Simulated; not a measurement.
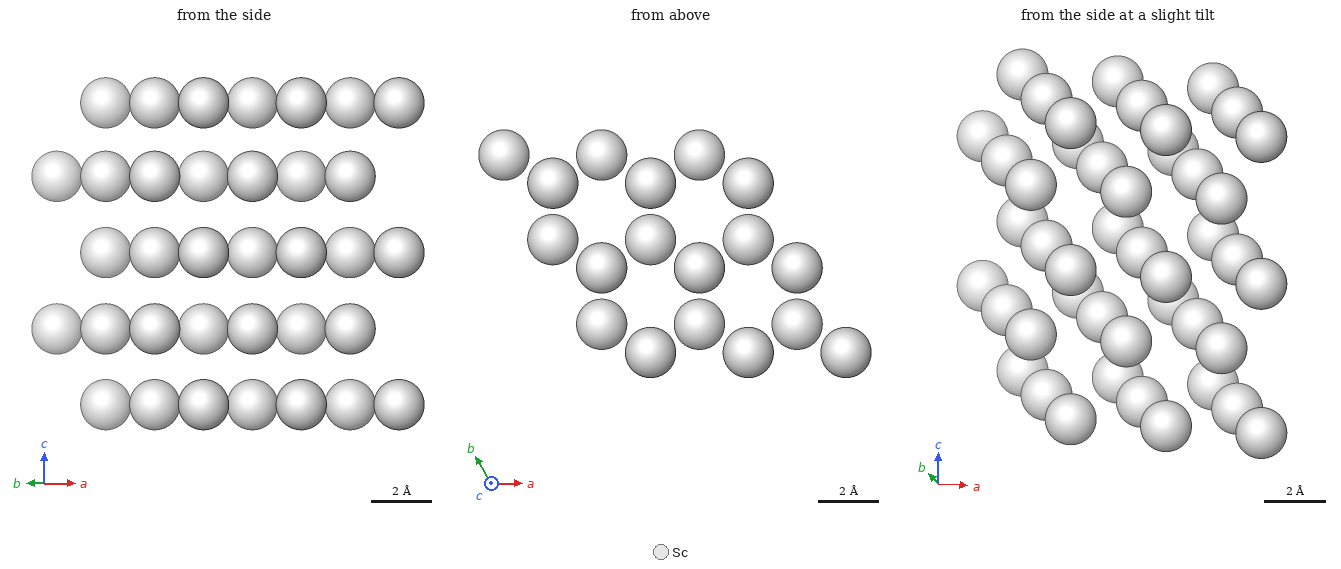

A spheres-only picture of a periodic slab, seen from the side, from above and from the side at a slight tilt. The surface normal points up in side views; the vacuum is left out. 3×3 cells are drawn in the plane, with atoms at the edges repeated.

The cell holds 5 Sc. The slab was cut from bulk Sc (P6_3/mmc).

**What height do the atoms span?**

About 10 Å from the lowest to the highest atom.

**List the atomic planes from top to bottom.**

Five planes: Sc / Sc / Sc / Sc / Sc.

**Which lattice plane is parallel to the surface?**

(0 0 1).

Run with DFT PBEsol, scalar-relativistic, plane waves, PAW and these settings: a cutoff energy of 420 eV, Brillouin-zone sampling on a 9×9×1 mesh, Gaussian smearing of 0.1 eV, no spin polarisation.

**Estimate the work function for the two faces.**

3.53 eV at the top and 3.58 eV at the bottom.

Its origin is a structure as deposited in the Crystallography Open Database, from which, or from its relaxed cell, a slab was cut. The atoms were relaxed in a fixed cell with DFT PBEsol, scalar-relativistic, plane waves, PAW, but for two held in place.

Time and hardware: the PBEsol relaxation behind this (5 atoms in its input) took 29 s of wall time on one thread (processor not recorded). The program was a development build.
